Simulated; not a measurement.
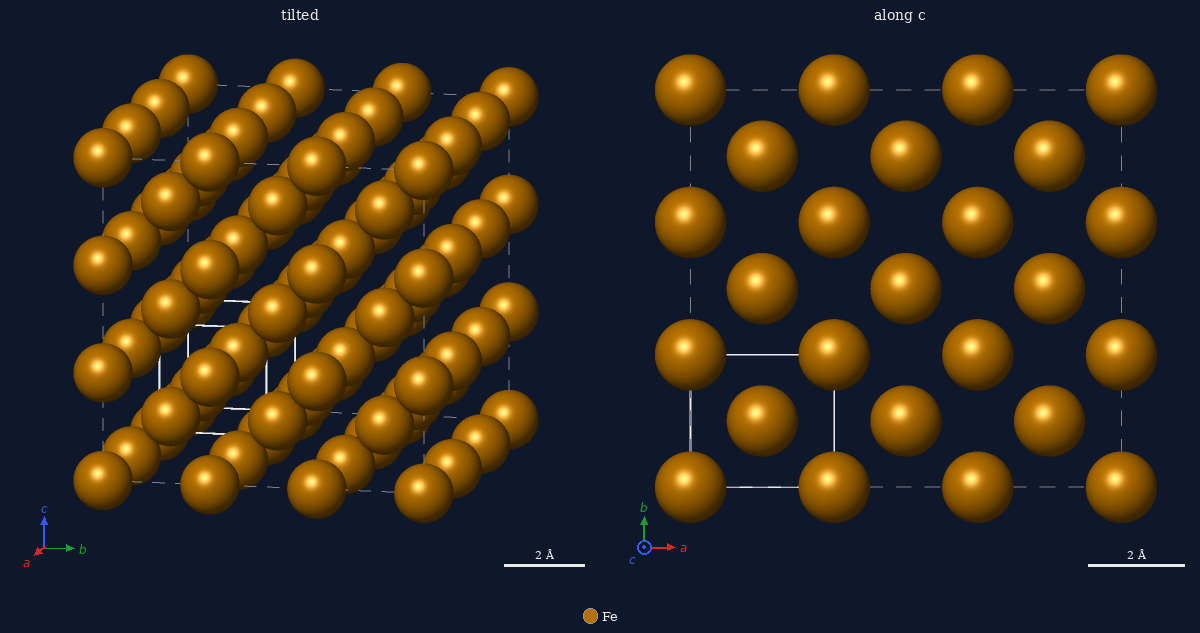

View slightly off an axis and along the c axis, drawn as a spheres-only model. Shown are 3×3×3 repeats of the drawn cell (a repeat of the simulation cell), one of them outlined in solid lines.

- The element is iron.
- Strictly the space group is Fmmm (No. 69, within 0.01 Å). It is a distorted form of a body-centred cubic structure, space group Im-3m (No. 229) within 0.45 Å: body-centred cubic (W type).
- The cell holds two atoms.

Starting structure: a structure listed in the Materials Project. Earlier steps of the study may have refined or changed the cell and positions. It went into a calculation with the program.

At this level of theory the cell isn't at rest (stretched, at -4 GPa), so its distances can differ from those at equilibrium, the more so the softer the solid.

Run time: the PBE+D3(BJ) single point behind this took 1.5 s of wall time on 2 threads (processor not recorded). The program was a development build.
